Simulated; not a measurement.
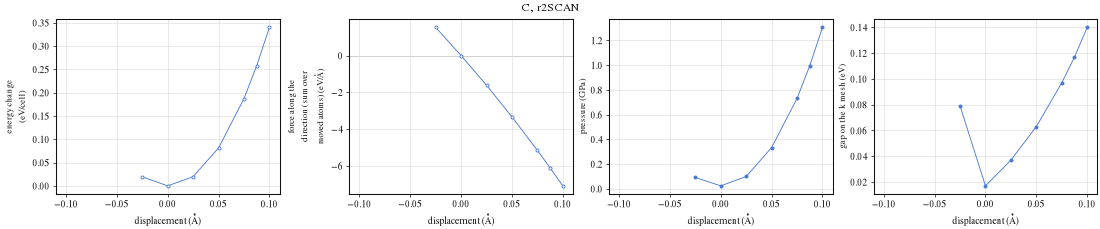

The picture above shows the energy change, force along the direction (sum over moved atoms), pressure and gap on the k mesh against displacement for C, space group Fmmm (No. 69).

Structure:
```xyz
8
Lattice="0.0000 -4.2535 0.0000 -2.4558 -2.1268 -3.5618 2.4558 -2.1268 -3.5618" Properties=species:S:1:pos:R:3 pbc="T T T"
C     0.0000   -5.6712   -3.5618
C     0.0000   -3.5444    0.0000
C    -1.2279   -3.5444   -3.5618
C     1.2279   -3.5444   -3.5618
C     0.0000   -2.8358   -3.5618
C     2.4558   -2.8358   -3.5618
C    -1.2279   -4.9626   -3.5618
C     1.2279   -4.9626   -3.5618
```

Computed with an electronic-structure code: one atom of a crystal moved along a line, all else fixed, by plane-wave density functional theory with PAW datasets, free energies less that of the undisturbed cell, pressure positive in compression; scalar-relativistic. Level: r2SCAN, no spin polarisation.

- wave cutoff: 500 eV
- k mesh: 8×8×8
- occupations: Gaussian
- smearing width: 0.05 eV
- k shift: (0, 0, 0) (mesh steps)
- start: relaxed
- moved atom: 1
- direction: (0.7071, 0.7071, 0) (Cartesian unit vector)

The points at displacement −0.1000 Å, −0.0750 Å and −0.0500 Å are left out of the plot. What values does the calculation give there?

```
displacement (Å)  energy change (eV/cell)  force along the direction (sum over moved atoms) (eV/Å)  pressure (GPa)  gap on the k mesh (eV)
         -0.1000                   0.2995                                                      5.8           1.122                   0.186
         -0.0750                   0.1706                                                      4.5           0.648                   0.134
         -0.0500                   0.0768                                                      3.0           0.302                   0.100
```

Cost: 10 of the runs behind this (r2SCAN single point; inputs of 8 atoms) took 18 to 52 s of wall time each (median 41 s), on one thread of Intel Xeon at 2.7 GHz. Launch command: `dft run input.yaml --threads 1 --pin off --max-ram 2560MiB --backend cpu --events-out ev --progress --plain --runs-dir out`. The hosts were shared, so the times are rough. The program was a development build.
